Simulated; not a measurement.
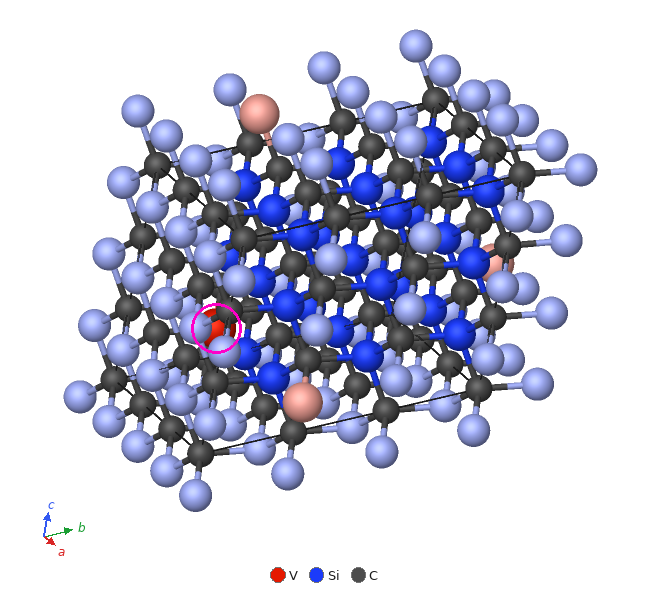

Crystal structure, ball-and-stick style, seen slightly off an axis. The lines enclose the simulation cell; boundary atoms appear with their images. The first bonded neighbours in the surrounding cells are also shown, in fainter colours.

Lattice: a = 9.236 Å, b = 9.236 Å, c = 9.236 Å, α = 60.00°, β = 60.00°, γ = 60.00°.

The composition is VSi₂₆C₂₇.

### Which of the Bravais lattices applies?

Face-centred cubic.

### Describe the environment of the Si atoms.

Four C in a tetrahedral arrangement at about 1.9 Å.

### How far does the bonding extend?

The bonds build a three-dimensional framework.

### Coordination numbers?

Coordination numbers from the bonds drawn: C 4.

The initial geometry was a structure listed in the Materials Project, repeated into a supercell with a point defect put in. The atoms were relaxed in a fixed cell with the program, DFT, PBE, plane-wave PAW, scalar-relativistic.

At this level of theory the cell isn't at rest (compressed, at 6 GPa), so its distances can differ from those at equilibrium, the more so the softer the solid.

Cost: the run behind this (54 atoms in its input) needed 2.9 min of wall time on one thread of Arm Neoverse V2. Launch command: `dft run input.yaml --threads 1 --pin off --max-ram 3072MiB --backend cpu --events-out ev --progress --plain --runs-dir out`. The host was shared, so the time is rough. The program was a development build.
